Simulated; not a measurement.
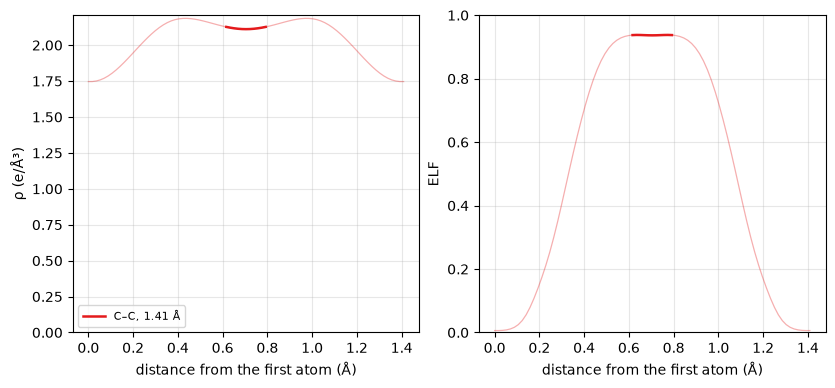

*C. Valence charge density (pseudo) and ELF along straight lines between neighbouring atoms. Thin, pale parts lie inside the atomic spheres.*

Space group C2/m; a cell that goes back to a database of computed crystals (as listed there, or changed since), not necessarily the ambient phase; computed pressure about 6 GPa in this cell.

Method: Kohn-Sham DFT of a periodic cell, r2SCAN, built-in PAW.

Core electrons are frozen (PAW), and the valence fields are smoothed inside the atomic spheres.

Q: What kind of bonding do the profiles show?

A: C–C (1.41 Å): ρ at the midpoint is about 2.1 e/Å³; the ELF peaks at about 0.95 between the atoms; a covalent bond.

Time and hardware: a run of the r2SCAN single point behind this took 4.3 s of wall time on 2 threads of Intel Xeon at 2.7 GHz. Shared host; development build.
